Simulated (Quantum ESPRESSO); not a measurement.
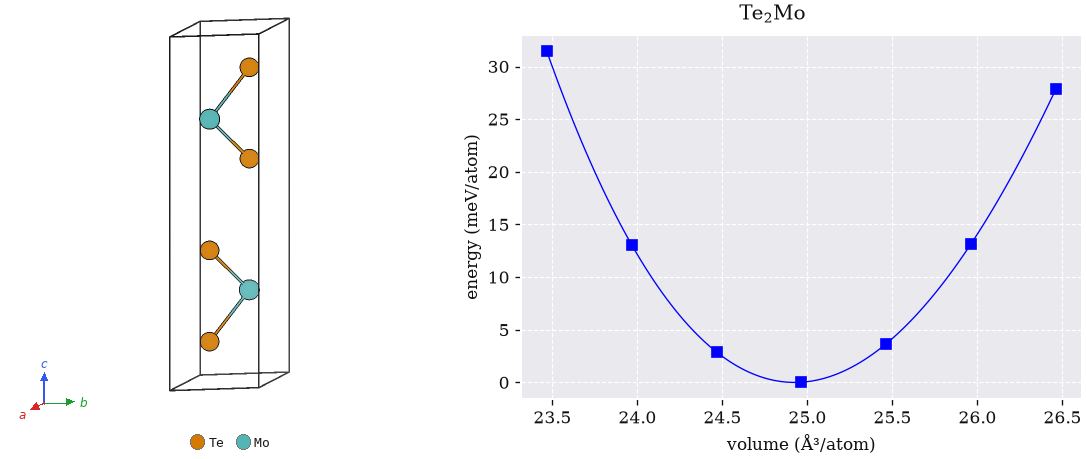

The figure shows the energy against volume for Te₂Mo, space group P6_3/mmc (No. 194). The conventional cell is drawn beside the plot.

The given structure:
```
Te Mo
1.0
     3.51820    0.00000    0.00000
    -1.75910    3.04685    0.00000
     0.00000    0.00000   13.97360
Te Mo
4 2
Direct
  0.66667 0.33333 0.37900
  0.33333 0.66667 0.87900
  0.66667 0.33333 0.12100
  0.33333 0.66667 0.62100
  0.66667 0.33333 0.75000
  0.33333 0.66667 0.25000
```

How it was computed, with Quantum ESPRESSO 7.5: plane-wave DFT, no spin polarisation; energies at scaled volumes of the given cell, shape and fractions fixed, counted from the fit's minimum, third-order Birch-Murnaghan fit. Level: PBEsol.

k mesh 9×9×2; occupations Fermi–Dirac; smearing width 0.05 eV; potentials GBRV 1.5 PBEsol; wave cutoff 612.3 eV; density cutoff 4898 eV.

This calculation gives: equilibrium volume 24.93 Å³/atom and bulk modulus 106 GPa.

Now Te is replaced by Se on all its sites, which gives MoSe₂ in the same structure. Predict the effect.

The equilibrium volume falls from 24.93 to 20.60 Å³/atom (−17 %) and the bulk modulus rises from 106 to 129 GPa (+22 %).

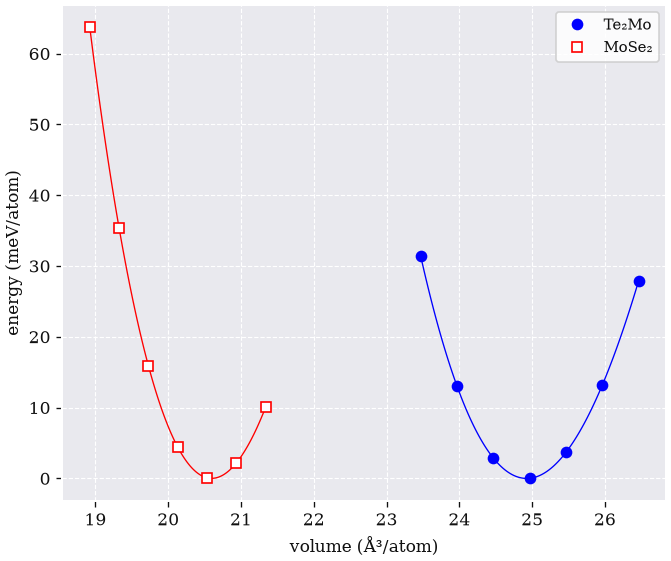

The two results together.

For both, limits of the calculation: the atomic fractions, and in a volume scan the shape, are frozen while scaling, which makes layered, chain and framework solids too stiff.

V0 and the bulk modulus come from third-order Birch–Murnaghan fits.

Time and hardware: of two timed runs behind this (PBEsol equation of state; inputs of 6 atoms), the shorter took 3.8 min of wall time and the longer 7.7 min, on 2 MPI ranks of Arm Neoverse V1 or Intel Xeon 6975P-C (Granite Rapids). Launch command: `OMP_NUM_THREADS=1 mpirun -n 2 pw.x -nk 2 -in pw.in > pw.out`. The hosts were shared, so the times are rough.
